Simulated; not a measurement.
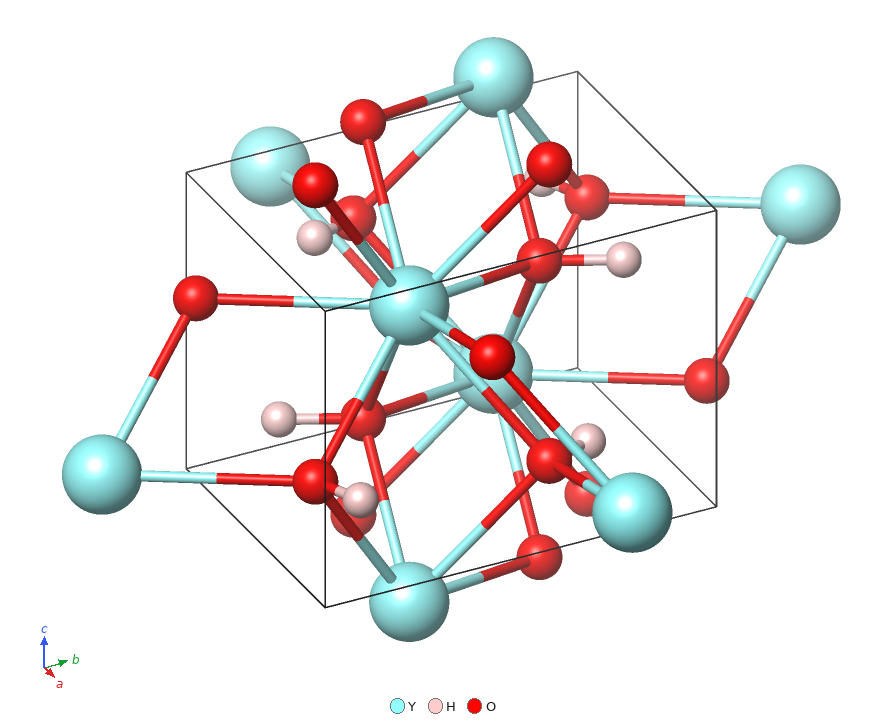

This ball-and-stick model is shown slightly off an axis. Thin lines show the conventional unit cell, with boundary atoms drawn in all their periodic places. Atoms just outside the outline that bond to atoms inside are added.

The composition is YH$_{3}$O$_{3}$.

Which atoms are bonded to Y?

Nine O.

Describe the environment of the H atoms.

Each H has one O.

Does the bonding give isolated units, chains, sheets or a framework?

The bonds build a three-dimensional framework.

The structure was taken from a structure listed in the Materials Project. Earlier steps of the study may have refined or changed the cell and positions. The program was used for an electronic-structure calculation on it.

Cost: the run behind this (14 atoms in its input) took 4.9 s on one thread of Intel Xeon 6975P-C (Granite Rapids). The host was shared, and the program was a development build.
